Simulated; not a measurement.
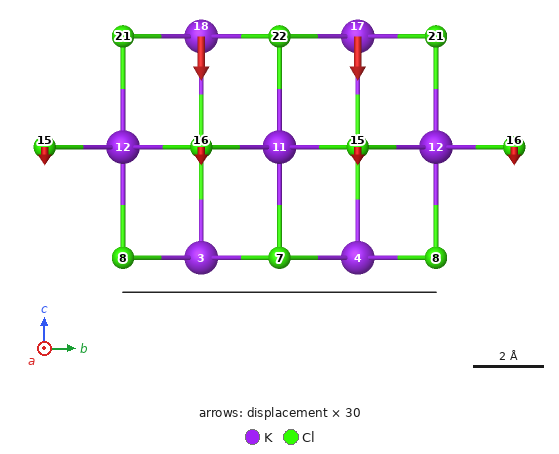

A constrained relaxation of a slab of composition KCl (cut from the Fm-3m phase). The starting structure is drawn; red arrows show the displacements, magnified 30 times.

The picture is a ball-and-stick view of the cell of the calculation, outlined in the plane, without the vacuum, seen along the a axis.

Case: clean slab, lower planes held. The slab is the (1 0 0) face of KCl. 8 atoms are held fixed.

Level of theory: DFT PBE, scalar-relativistic, plane waves, PAW. (plane-wave cutoff 420 eV; k-point mesh 2 × 2 × 1; occupations gaussian; smearing width 0.05 eV; no spin polarisation; dipole correction; atoms relaxed in a fixed cell; force threshold 0.03 eV/Å; at most 70 steps)

### Atoms of which element are displaced furthest, and by how much?

Potassium: up to 0.043 Å, against 0.018 Å for chlorine.

### What happened in the run?

The largest moves, 0.043 Å, are those of K atoms. Largest moves by element: K 0.043 Å, Cl 0.018 Å. The cell doesn't change. Some distances before and after: Cl–K 3.190 → 3.165 Å, Cl–K 3.190 → 3.197 Å. Over 1 geometry step the energy falls by 6.9 meV per cell of the calculation. The largest force component left free by the constraints goes from 0.071 to 0.0099 eV/Å. The run took 9 s on 4 threads of AMD EPYC 9R45 96-Core Processor (Zen 5), on a shared host, peak memory 3.2 GiB.
